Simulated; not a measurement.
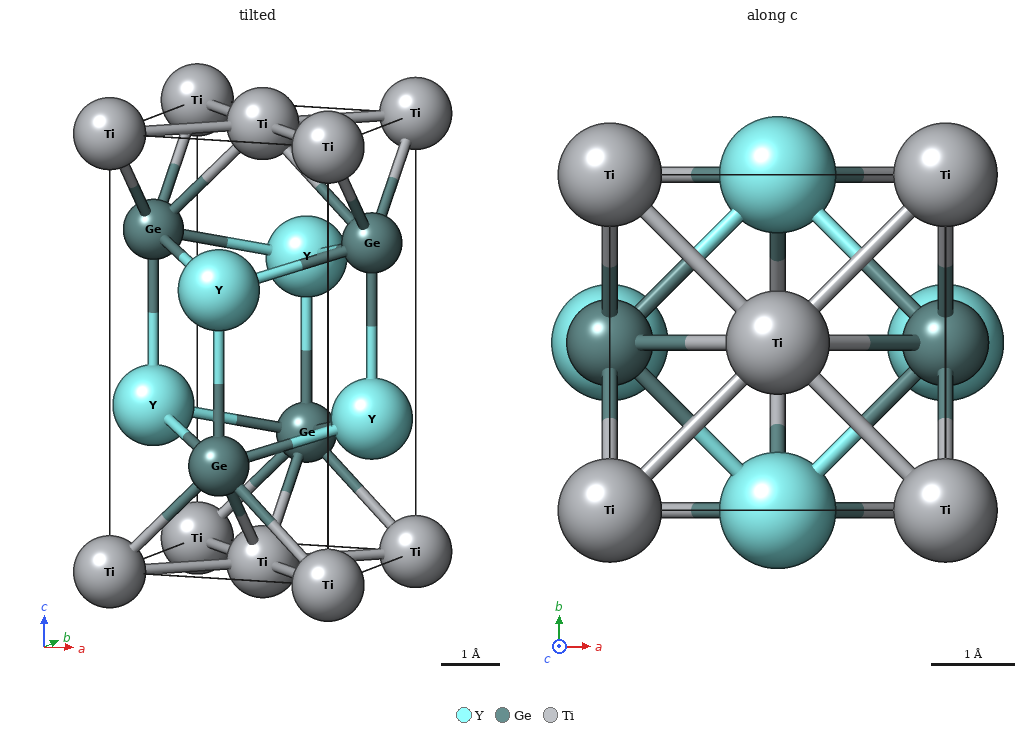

The figure gives a ball-and-stick picture of the atoms, viewed slightly off an axis and along the c axis. The box is the conventional unit cell; atoms on or close to its faces, edges and corners are drawn wherever they repeat. Cell: a = 4.08 Å, b = 4.08 Å, c = 7.69 Å, α = 90.00°, β = 90.00°, γ = 90.00°.

Shown is a structure as deposited in the Crystallography Open Database, scaled to 102.2 % of the listed volume, as it stood before any relaxation. It went into a calculation with the program.

Q: In words:

A: The formula is YTiGe. Space group P4/nmm (No. 129), lattice primitive tetragonal. This arrangement goes by the name PbFCl type. Counting shared atoms by their share gives 2 Y, 2 Ti, 2 Ge, or 6 atoms. The numbers of neighbours within bonding distance are Y 5, Ti 8 and Ge 9.

Electronic-structure method: DFT, PAW plane waves, r2SCAN. Parameters: a cutoff energy of 500 eV, a 5×5×3 sampling of the Brillouin zone, Fermi-Dirac smearing of 0.1 eV, collinear spins.

Q: Which atoms carry magnetic moments in this run, and how do they order?

A: The state reached has parallel main moments. Sizes: Ti 0.7 μB; net moment 1.1 μB in the run's cell of 6 atoms.

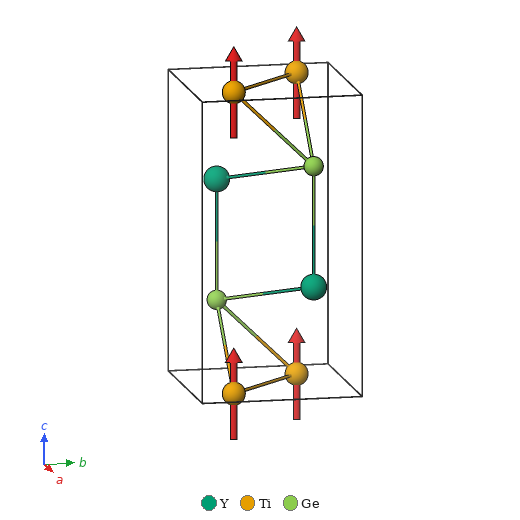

Site moments above 0.25 μB as arrows, small induced ones on non-metal atoms left out (red along the largest or up, blue against, purple across). The run's cell of 6 atoms is drawn, so axes and origin can differ from the first picture.

Q: What does the calculation say: metal or gapped?

A: No gap: in this calculation bands cross the Fermi level.

Q: What charge does Bader's analysis assign to each element?

A: Y +1.55 e; Ti +0.64 e; Ge -2.19 e.

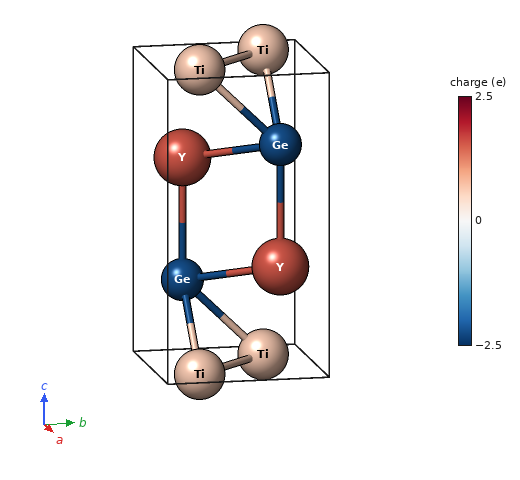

The atoms coloured by those charges. The run's cell of 6 atoms is drawn, so axes and origin can differ from the first picture.

Q: Is this an equilibrium geometry for the method given?

A: No. The largest force is 0.78 eV/Å, on Ge. The pressure is -1.2 GPa, so the cell would contract.

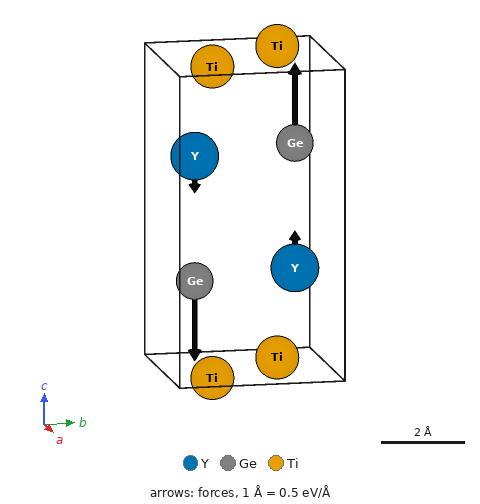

The forces as arrows. The run's cell of 6 atoms is drawn, so axes and origin can differ from the first picture.

Timing: the run behind this (6 atoms in its input) took 4.4 min of wall time on one thread (processor not recorded). The program was a development build.
